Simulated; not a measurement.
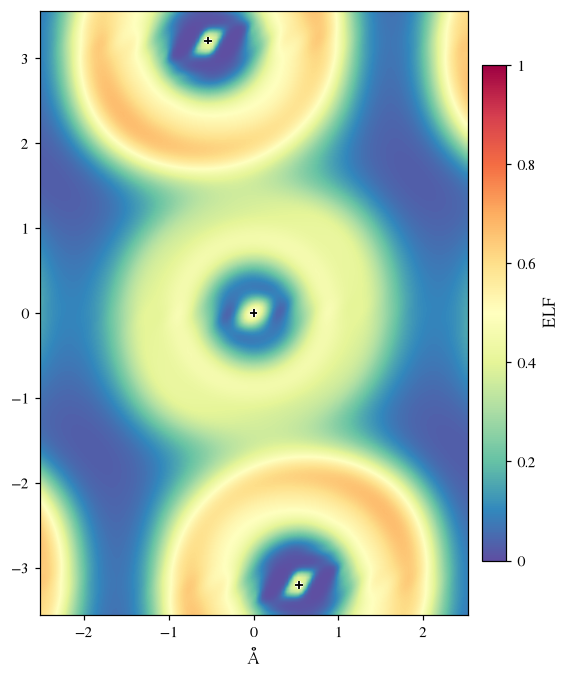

The electron localisation function on a plane through atoms (crosses mark nuclei in the plane).

These are results of DFT PBEsol, scalar-relativistic, plane waves, PAW, not measurements.

Candidates:
A. BiTe, a = 4.32 Å, b = 4.34 Å, c = 4.36 Å, α = 67.71°, β = 67.88°, γ = 68.04°. Space group P-1; a structure from a database of computed crystals, not necessarily the ambient phase; changed on purpose from its base cell (strain -0.0100 x Voigt [0, 0, 0, 0, 1, 0], atoms carried along); computed pressure about −2 GPa in this cell; computed without spin polarisation.
B. ZrPbO3, a = 4.14 Å, b = 5.86 Å, c = 5.86 Å, α = 90.00°, β = 90.00°, γ = 90.00°. Space group Amm2; a structure from a database of computed crystals, not necessarily the ambient phase; changed on purpose from its base cell (all Pb atoms moved +0.113 Å, as atom 2 towards its neighbour atom 3 (O) at 2.928 A).

**Which candidate gave the map?**

Candidate A: BiTe on the (101̄) plane of the conventional cell, which holds Bi and Te. Bi–Te (3.25 Å): the ELF peaks at about 0.60 in the valence shell of Te, 1.3 Å from its nucleus, and drops to about 0.35 between the two atoms.

Timing: of two timed runs behind this (PBEsol single point; inputs of 2 to 5 atoms), the shorter took 48 s of wall time and the longer 3.1 min, on one thread of Intel Xeon at 2.5 GHz (Skylake/Cascade Lake). Launch command: `dft run input.yaml --threads 1 --pin off --max-ram 2560MiB --backend cpu --events-out ev --progress --plain --runs-dir out`. The hosts were shared, and the program was a development build.
